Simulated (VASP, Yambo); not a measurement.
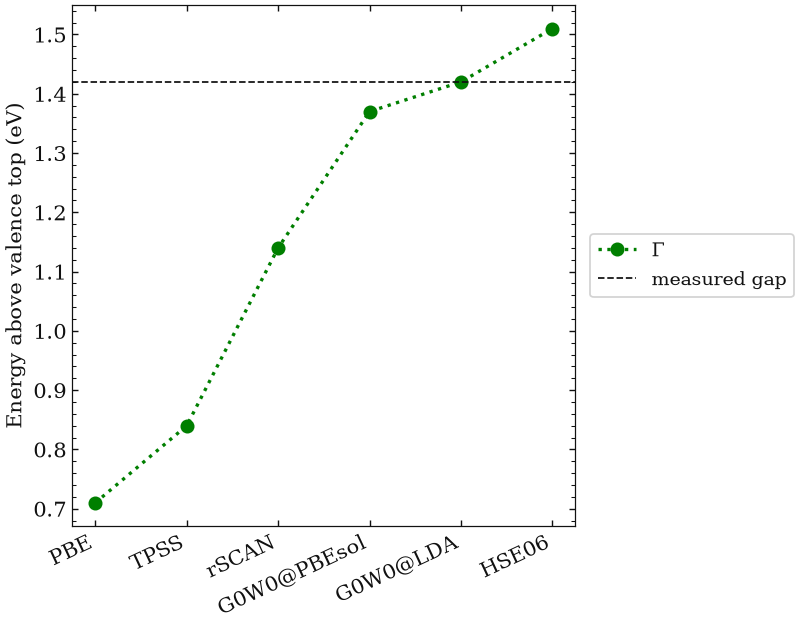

Lowest conduction level at Γ, counted from the valence-band top at Γ, by several methods on one cell of zincblende InP, space group F-43m, 2 atoms in the primitive cell; cubic a = 5.861 Å. All runs are without spin-orbit coupling and carry no moments. The dashed line is the measured gap, 1.42 eV (arXiv:cond-mat/0006134).

How far does each method lie from the measured gap?

The misses are −0.71 eV for PBE, −0.58 eV for TPSS, −0.28 eV for rSCAN, −0.05 eV for G0W0@PBEsol, 0.00 eV for G0W0@LDA and +0.09 eV for HSE06. The measured value also holds zero-point and thermal shifts and spin-orbit coupling, which these runs lack.

How do the methods rank at Γ?

From low to high: PBE 0.71, TPSS 0.84, rSCAN 1.14, G0W0@PBEsol 1.37, G0W0@LDA 1.42, HSE06 1.51 eV. Too close to rank are G0W0@PBEsol against G0W0@LDA (different potentials, meshes, cutoffs and GW settings) and G0W0@LDA against HSE06 (different programs, potentials, meshes and cutoffs).

```
     method  program  Γ (eV)
        PBE     VASP    0.71
       TPSS     VASP    0.84
      rSCAN     VASP    1.14
G0W0@PBEsol    Yambo    1.37
   G0W0@LDA    Yambo    1.42
      HSE06     VASP    1.51
```

Settings. PBE: VASP PAW PBE potentials, release 64 (In_d, P), 14×14×14 k mesh, 800 eV cutoff, Gaussian smearing of 0.01 eV (VASP). TPSS: VASP PAW PBE potentials, release 64 (In_d, P), 8×8×8 k mesh, 520 eV cutoff, Fermi-Dirac smearing of 0.05 eV (VASP). rSCAN: VASP PAW PBE potentials, release 64 (In_d, P), 8×8×8 k mesh, 520 eV cutoff, Fermi-Dirac smearing of 0.05 eV (VASP). G0W0@PBEsol: PBEsol, PseudoDojo 0.4 SR PBEsol stringent, 6×6×6 k mesh, 1116 eV cutoff, fixed occupations (Yambo), G0W0 with frequency dependence of W plasmon pole, bands in the response 43, bands in the self-energy 43, cutoff of the response matrix 8 Ry and cutoff of exchange and Vxc 82 Ry. G0W0@LDA: LDA, PseudoDojo 0.4.1 SR LDA stringent, 4×4×4 k mesh, 1007 eV cutoff, fixed occupations (Yambo), G0W0 with frequency dependence of W plasmon pole, bands in the response 43, bands in the self-energy 43, cutoff of the response matrix 6 Ry and cutoff of exchange and Vxc 74 Ry. HSE06: VASP PAW PBE potentials, release 64 (In_d, P), 6×6×6 k mesh, 600 eV cutoff, Gaussian smearing of 0.01 eV (VASP 6.6.1).

These are six of the 38 methods that were run on this cell. The runs come from different programs and meshes, which adds differences of its own. Spin-orbit coupling is left out, which matters for In. LDA, GGA and most meta-GGA functionals understate gaps. TPSS, rSCAN and HSE06: the PAW data sets were made with another functional. G0W0@PBEsol and G0W0@LDA: the screening block or the number of bands is too small for a converged GW gap. G0W0@PBEsol: the k mesh is thin for GW. G0W0@LDA: the k mesh is coarse, so the values aren't converged. HSE06: the k mesh is thin for exact exchange. The GW runs differ in bands or cutoffs. The GW values are at finite bands, cutoffs and mesh, short of the basis limit.

Wall times: Yambo (2 runs), 2.2 to 4.9 min each on one thread. Between them, the runs used one thread of various AMD EPYC, Arm Neoverse and Intel Xeon processors. The hosts were shared with other jobs, which can slow a run. The ground-state runs before Yambo's aren't counted.
